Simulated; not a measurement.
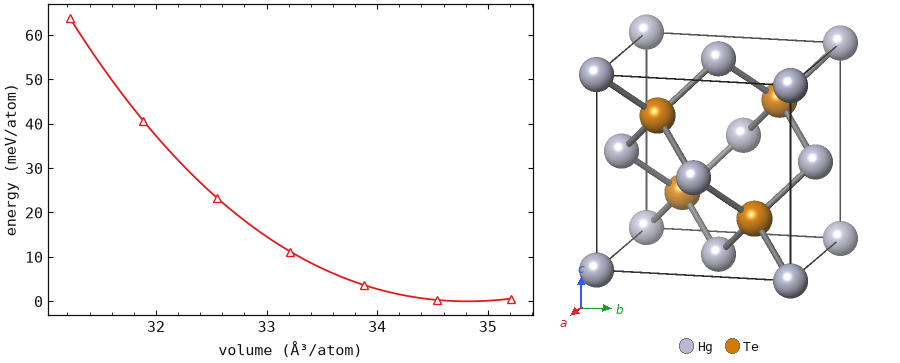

The plot gives the computed energy against volume for HgTe, space group F-43m (No. 216). The conventional cell is drawn beside the plot.

Cell as given: a = 4.546 Å, b = 4.546 Å, c = 4.546 Å, α = 60.00°, β = 60.00°, γ = 60.00°; 2 atoms.

Calculation: plane-wave DFT, no spin polarisation; energies at scaled volumes of the given cell, shape and fractions fixed, counted from the fit's minimum, third-order Birch-Murnaghan fit. Level: r2SCAN0.

- k mesh: 4×4×4
- occupations: Fermi–Dirac
- smearing width: 0.05 eV
- potentials: built-in PAW
- wave cutoff: 500 eV
- density cutoff: 2000 eV

Q: What equilibrium volume and bulk modulus follow from the curve?

A: A third-order Birch–Murnaghan fit gives V0 = 34.82 Å³/atom, B0 = 44.4 GPa and B′ = 5.0.

Note: coarse k mesh; spin-orbit coupling left out, heavy elements.

Time and hardware: a run of the r2SCAN0 equation of state behind this (2 atoms in its input) took 3.2 min (wall time) on 2 threads of Intel Xeon Platinum 8259CL (Skylake/Cascade Lake). The host was shared with other jobs. The program was a development build.
